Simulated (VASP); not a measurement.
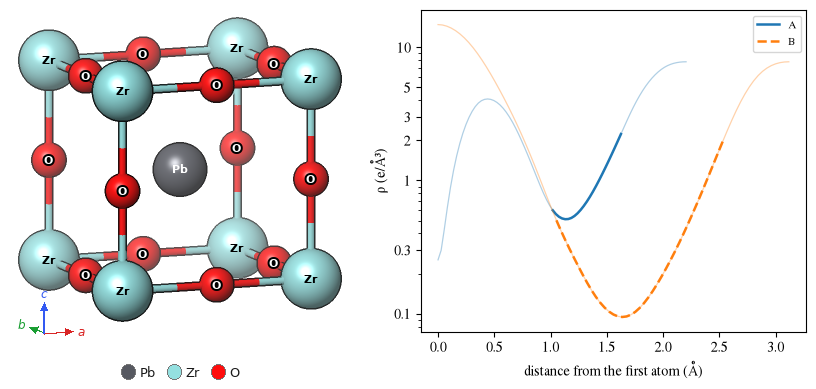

Figure 1: ZrPbO₃. Valence charge density (pseudo) along straight lines between neighbouring atoms. Thin, pale parts lie inside the atomic spheres. The structure is drawn too.

Space group Pm-3m; a cell that goes back to a database of computed crystals (as listed there, or changed since), not necessarily the ambient phase; computed pressure about −22 GPa in this cell.

The calculation used Kohn-Sham DFT of a periodic cell, r2SCAN with D4, VASP PAW PBE potentials, gw, light (VASP 6.6.1).

Core electrons are frozen (PAW), and the valence fields are smoothed inside the atomic spheres.

Which curve belongs to which contact (Pb–O and Zr–O)? The first atom named is at distance zero.

Curve A: Zr–O (2.20 Å): ρ at the midpoint is about 0.52 e/Å³. Curve B: Pb–O (3.12 Å): ρ is about 0.1 e/Å³ halfway.

Run time: the VASP run behind this (5 atoms in its input) took 2.2 min (wall time) on one MPI rank of Intel Xeon 6975P-C (Granite Rapids). Command: `mpirun -np 1 vasp_std > vasp.out`. The host was shared, so the time is rough.
